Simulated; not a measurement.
Start from this file.

```yaml
crystal:
  lattice:
    - [5.41751, 0.00000, 0.00000]
    - [-2.70876, 4.69170, 0.00000]
    - [0.00000, 0.00000, 4.18133]
  atoms:
    - { symbol: Sm, position: [0.00000, 0.00000, 0.00000] }
    - { symbol: Al, position: [0.50000, 0.00000, 0.50000] }
    - { symbol: Al, position: [0.50000, 0.50000, 0.50000] }
    - { symbol: Al, position: [0.00000, 0.50000, 0.50000] }
    - { symbol: Pd, position: [0.33333, 0.66667, 0.00000] }
    - { symbol: Pd, position: [0.66667, 0.33333, 0.00000] }
```

Question: Before looking at a picture, describe the arrangement of atoms.

Answer: Formula: SmAl3Pd2. Space group P6/mmm (No. 191), lattice primitive hexagonal. The prototype is CeCo₃B₂ type. Content of the cell: 1 Sm, 3 Al, 2 Pd (Z = 1). Each Sm has twelve Al and six Pd (3.42 Å to Al, 3.13 Å to Pd). The coordination shell of Al holds four Sm, four Al and four Pd (3.42 Å to Sm, 2.71 Å to Al, 2.61 Å to Pd). The bonds build a three-dimensional framework.

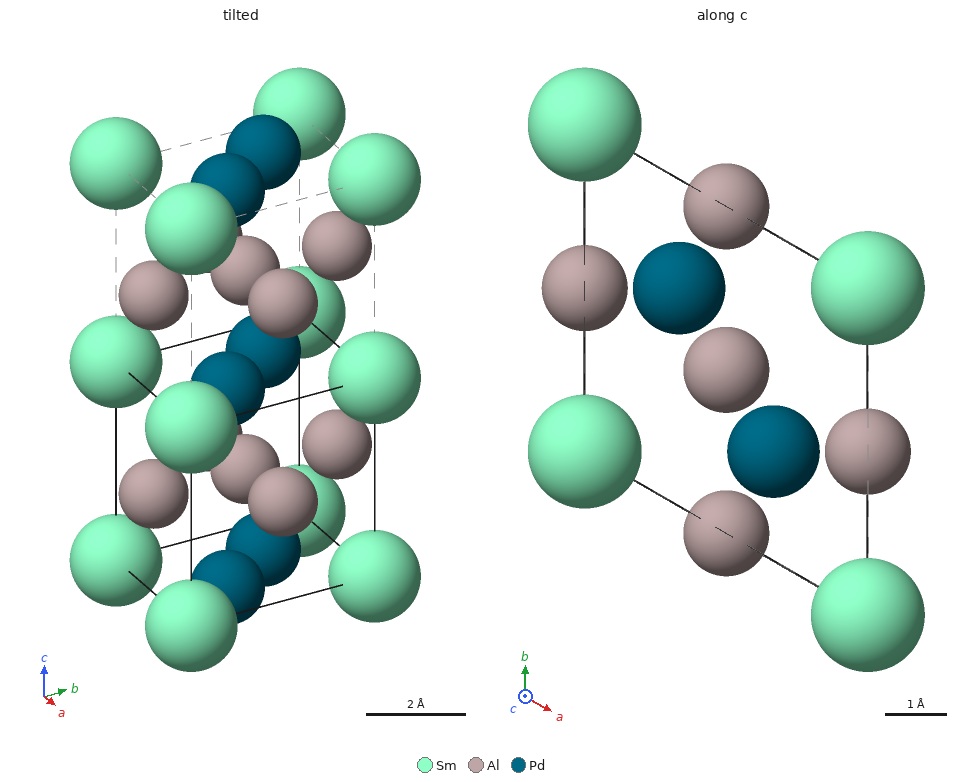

Spheres-only drawing of the structure, looking slightly off an axis and along the c axis. A block of 1×1×2 cells is shown, with one conventional unit cell in solid outline. Colours: samarium green, aluminium light grey, palladium blue.

Origin of the cell: a structure based on an entry of the Crystallography Open Database. It was relaxed at fixed volume with DFT PBE, scalar-relativistic, plane waves, PAW.

At this level of theory the run's own cell isn't at rest (compressed, at 4 GPa), so its distances can differ from those at equilibrium, the more so the softer the solid.

A run of the PBE fixed-volume relaxation behind this (6 atoms in its input) needed 21 s of wall time on 4 threads of Intel Xeon Platinum 8488C (Sapphire Rapids), with a peak memory of 0.77 GiB. Launch command: `dft run input.yaml --threads 4 --pin off --max-ram 7168MiB --backend cpu --events-out ev --progress --plain --runs-dir out`. The host was shared, and the program was a development build.
